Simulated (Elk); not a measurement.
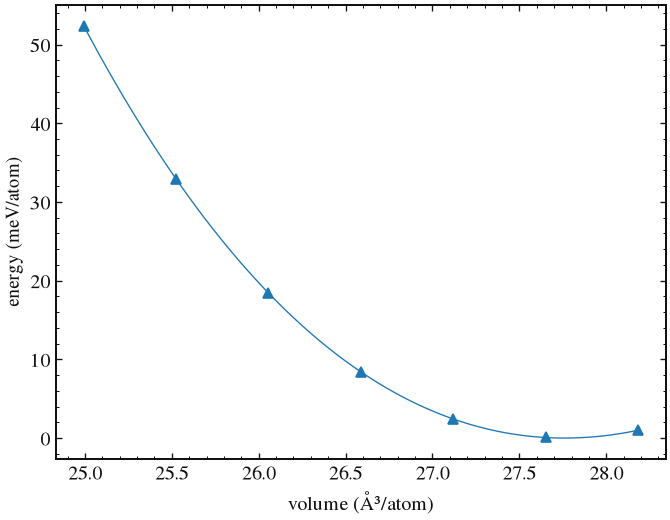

Computed with Elk 11.2.3 (patched build): all-electron LAPW DFT, no spin polarisation; energies at scaled volumes of the given cell, shape and fractions fixed, counted from the fit's minimum, third-order Birch-Murnaghan fit. Level: PBE.

k mesh 8×8×8; occupations Fermi–Dirac; smearing width 0.05 eV; potentials APW+lo converged; program settings rgkmax 10.

Cell as given: a = 7.666 Å, b = 7.666 Å, c = 7.666 Å, α = 31.05°, β = 31.05°, γ = 31.05°; 4 atoms.

Figure. Energy against volume for TlBiS₂, space group R-3m (No. 166).

A third-order Birch–Murnaghan fit gives V0 = 27.76 Å³/atom, B0 = 50.4 GPa and B′ = 4.4. The energy is 52.40 meV/atom at volume 24.99 Å³/atom and 0.98 meV/atom at 28.18 Å³/atom; the lowest computed point is at volume 27.65 Å³/atom (0.07 meV/atom).

Keep in mind: spin-orbit coupling left out, heavy elements; shape and atomic fractions are frozen while scaling, which makes layered, chain and framework solids too stiff.

Cost: the PBE equation of state behind this (4 atoms in its input) needed 53 min of wall time on 4 threads of Arm Neoverse V1. The command was `OMP_NUM_THREADS=4 elk`. The host was shared with other jobs, which can slow a run.
